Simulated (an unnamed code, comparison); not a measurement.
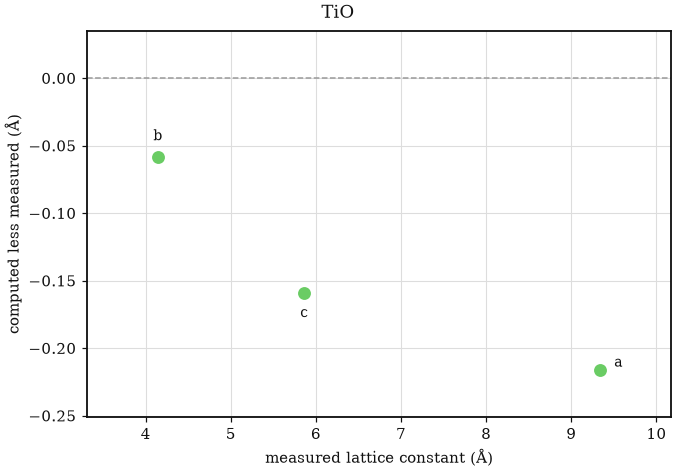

How it was computed, with the unnamed code: density functional and related methods for the ideal system with static nuclei, beside a published experiment.

- method: LDA
- wave cutoff: 420 eV
- k mesh: 10x10x6

Figure. Comparison of calculated and measured values of the lattice constant for TiO, space group C2/m (No. 12). The deviations are plotted against the measured values.

The measurement: X-ray powder diffraction, Rietveld-like full-profile analysis; powder.

The mean deviation, computed less measured, is −0.145 Å and the mean absolute deviation 0.145 Å; every computed value is too low. The largest miss is that of a: 9.126 computed against 9.342 Å measured. The values, computed (measured): c 5.703 (5.862); b 4.084 (4.143); a 9.126 (9.342).

Caveats: measured value quoted from an earlier experiment; about the measurement of c: vacancy-ordered Ti5O5 cell (vacancies on both sublattices), O/Ti 0.99; XRD details in earlier paper; same cell edge; a of the paper's A12/m1 setting is c in C2/m, measured on a nearly stoichiometric sample against a static cell; about the measurement of b: vacancy-ordered Ti5O5 cell (vacancies on both sublattices), O/Ti 0.99; XRD details in earlier paper; same cell edge; the unique axis b is common to both settings; about the measurement of a: vacancy-ordered Ti5O5 cell (vacancies on both sublattices), O/Ti 0.99; XRD details in earlier paper; same cell edge; c of the paper's A12/m1 setting is a in C2/m.

Time and hardware: 7 of the runs behind this (unnamed code; inputs of 10 atoms) took 2.5 s to 1.9 min of wall time each (median 75 s), on 4 threads of Intel Xeon 6975P-C (Granite Rapids). Among them: LDA cell relaxation, 75 s. Launch command: `dft run input.yaml --threads 4 --pin off --max-ram 10240MiB --backend cpu --events-out ev --progress --plain --runs-dir out`. The hosts were shared, and the unnamed code was a development build.
